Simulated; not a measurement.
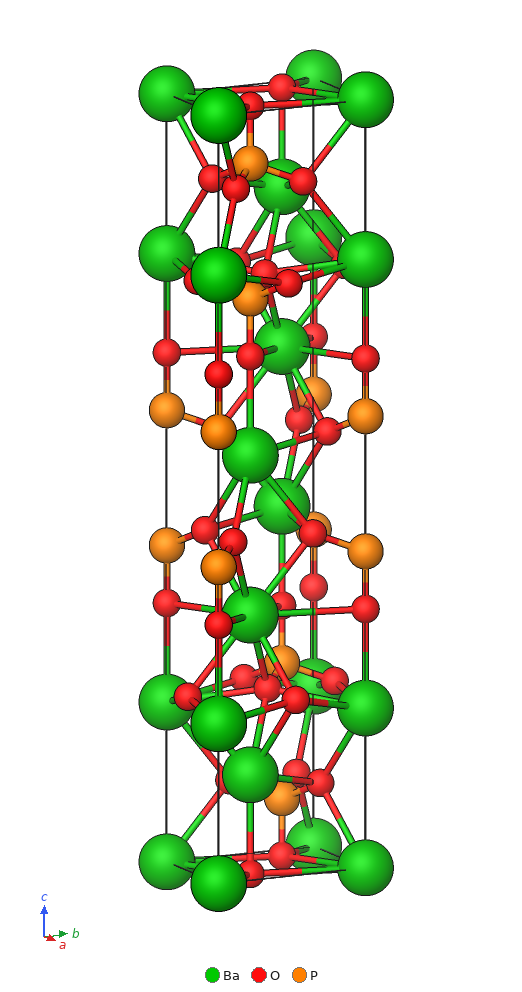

View slightly off an axis, drawn as a ball-and-stick model. The wireframe shows the conventional unit cell. Cell: a = 5.65 Å, b = 5.65 Å, c = 21.20 Å, α = 90.00°, β = 90.00°, γ = 120.00°.

About the cell: it is a structure as deposited in the Crystallography Open Database, scaled to 103.4 % of the listed volume, and it is unrelaxed. It went into a calculation with the program.

Give a description of the structure.

The material is Ba3P2O8. The lattice is rhombohedral (trigonal R) and the space group R-3m (No. 166). Cell content 9 Ba, 6 P, 24 O; Z = 3. Around each O lie four Ba and one P (about 2.7 to 3.3 Å to Ba, 1.6 Å to P). The P atoms are each bonded to four O in a tetrahedral arrangement at about 1.6 Å. Ba takes two kinds of site: 6c with ten O at about 2.7 to 2.9 Å; 3a with twelve O at about 2.8 to 3.3 Å. With all bonds counted the structure is a three-dimensional framework. Leaving out the bonds to Ba, what remains is separate PO4 groups.

The numbers come from DFT, PAW plane waves, r2SCAN, using 500 eV cutoff, k-points about 0.22 Å⁻¹ apart, Fermi-Dirac smearing of 0.045 eV, no spin polarisation.

Does it come out as a metal, or with a gap?

An insulator at this level, with a gap of 5.80 eV on the k-mesh.

What charge does Bader's analysis assign to each element?

Ba +1.66 e; P +3.75 e; O -1.56 e.

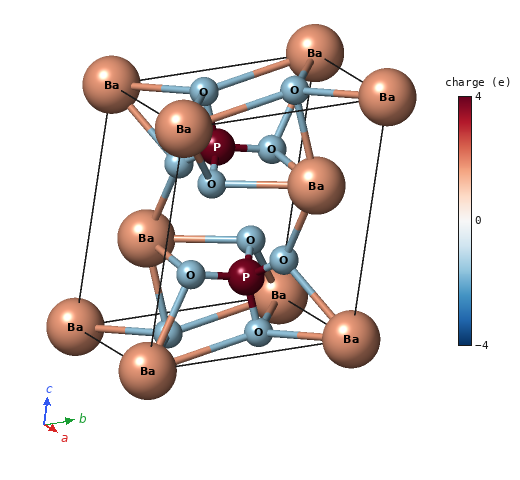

The atoms coloured by those charges. The run's cell of 13 atoms is drawn in a reduced setting, so axes and origin can differ from the first picture.

Is this the optimised geometry for these settings?

No. The largest force is 1.92 eV/Å, on O. The pressure is -6.1 GPa, so the cell would contract.

Timing: the run behind this (13 atoms in its input) needed 3.6 min of wall time on one thread (processor not recorded). The program was a development build.
